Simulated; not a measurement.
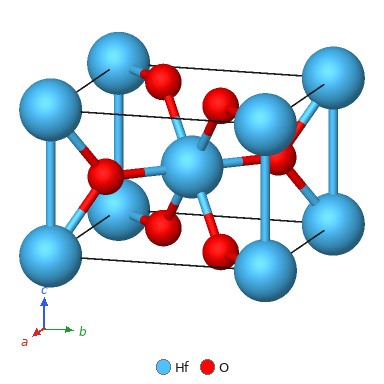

System: substitution (removed Hf, added Fe) in HfO₂. The picture shows the cell.

The given structure:
```
CELL_PARAMETERS angstrom
4.83010 0.00000 0.00000
0.00000 4.83010 0.00000
0.00000 0.00000 3.20970
ATOMIC_POSITIONS crystal
Hf 0.00000 0.00000 0.00000
Hf 0.50000 0.50000 0.50000
O 0.19500 0.80500 0.50000
O 0.30500 0.30500 0.00000
O 0.69500 0.69500 0.00000
O 0.80500 0.19500 0.50000
```

Method: charge states of a point defect in a periodic supercell, each relaxed, energies over the elements' standard states with the Fermi level at the host's valence band top, point-charge and potential alignment terms added, no band filling term, levels over that top; plane waves with PAW datasets; energies extrapolated to zero smearing. Level: PBEsol, allowed.

host atoms in supercell 48; wave cutoff 420 eV; k mesh 2×2×2; occupations Gaussian; smearing width 0.01 eV; k shift (0.5, 0.5, 0.5) (mesh steps); start displacement 0 Å; defect kind substitution; removed element Hf; added element Fe; defect place (0, 0, 0) (fraction of the host cell vector); host gap 3.894 eV; static dielectric xx yy zz (27.31, 27.31, 31.24).

Predict the formation energy of each charge state against the Fermi level.

The stable charge changes at 0.70 eV (+1/0) and 0.90 eV (0/−1) above the valence band top. Of the charges run, the lowest is +1 at the valence band top, −1 at mid-gap and −1 at the conduction band bottom, 3.89 eV higher. With the Fermi level at mid-gap the formation energy is 7.2 eV against the elements' standard states.

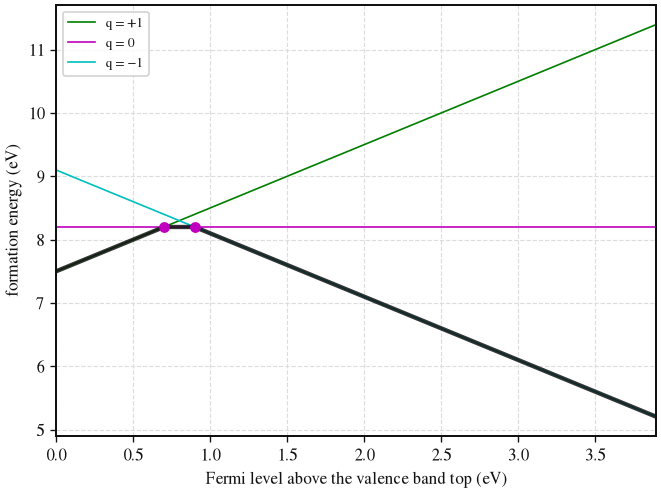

The thick line follows the lowest charge state; the axis spans the host's computed gap.

Limits of the calculation: a crossing between the sampled k points may be missed; another magnetic order may lie lower; charged cell in a neutralising background; coarse k mesh; potential alignment in doubt; small supercell; symmetry that the supercell leaves at the site kept.

Wall-clock times with 48 atoms in the input: PBEsol single point, 11 s on 4 threads of AMD EPYC 9B14 (Zen 4); PBEsol relaxation (3 runs), 16 to 18 min each on 4 threads of AMD EPYC (Zen 3). Launch command: `dft run input.yaml --threads 4 --pin off --max-ram 10240MiB --backend cpu --events-out ev --progress --plain --runs-dir out`. The times give a sense of scale, and aren't a controlled comparison. The machines were shared, so the times are rough. The program was a development build.
